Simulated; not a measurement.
System: Zn₂SnO₄, space group Imma (No. 74).

Input file:
```
crystal:
  lattice:
    - [-3.0432919715, 3.1572136982, 4.400216108]
    - [3.0432919715, -3.1572136982, 4.400216108]
    - [3.0432919715, 3.1572136982, -4.400216108]
  atoms:
    - { symbol: Zn, position: [0.391908188, 0.141908188, 0.25] }
    - { symbol: Zn, position: [0.608091812, 0.858091812, 0.75] }
    - { symbol: Zn, position: [0.0, 0.5, 0.0] }
    - { symbol: Zn, position: [0.0, 0.0, 0.5] }
    - { symbol: Sn, position: [0.5, 0.5, 0.0] }
    - { symbol: Sn, position: [0.0, 0.5, 0.5] }
    - { symbol: O, position: [0.7516680589, 0.7344041213, 0.0172639376] }
    - { symbol: O, position: [0.2171401838, 0.7344041213, 0.4827360624] }
    - { symbol: O, position: [0.7505825628, 0.2670992216, 0.0165166588] }
    - { symbol: O, position: [0.7505825628, 0.734065904, 0.4834833412] }
    - { symbol: O, position: [0.2494174372, 0.265934096, 0.5165166588] }
    - { symbol: O, position: [0.2494174372, 0.7329007784, 0.9834833412] }
    - { symbol: O, position: [0.7828598162, 0.2655958787, 0.5172639376] }
    - { symbol: O, position: [0.2483319411, 0.2655958787, 0.9827360624] }
basis:
  ecutwfc: 420
kpoints:
  mp_grid: { grid: [6, 6, 6] }
hamiltonian:
  xc: pbe
scf:
  occupations: { method: fixed }
output:
  eigenvalues: true
phonons:
  method: dfpt
  dielectric: true
  rigid_motions: translations
```

Run as:
```bash
dft run input.yaml --threads 4 --pin off --max-ram 12288MiB --backend cpu --events-out ev --progress --plain --runs-dir out
```

Computed with an electronic-structure code: harmonic phonon frequencies at the zone centre with atoms at rest in the given cell, without the long-range term of polar modes, the three translations left out, imaginary frequencies are negative; plane waves with PAW datasets, Γ-centred k mesh. Level: PBE, no spin polarisation.

| setting | value |
| --- | --- |
| wave cutoff | 420 eV |
| k mesh | 6×6×6 |
| occupations | fixed |
| pressure | 0 GPa |
| phonon method | linear response |

Predict the zone-centre optical phonon frequencies (the three acoustic modes are left out).

No frequency is imaginary, so the structure is stable to these displacements (zone-boundary modes weren't tested here). The highest mode lies at 600.3 cm⁻¹ (without the field of polar modes).

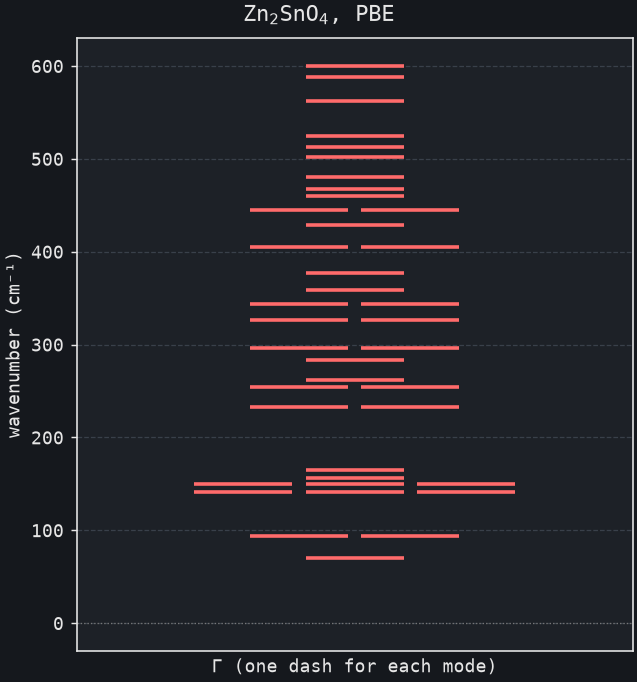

Time and hardware: the PBE phonon run behind this took 20 min of wall time on 4 threads of Intel Xeon at 2.7 GHz, with a peak memory of 6 GiB. The host was shared with other jobs. The program was a development build.
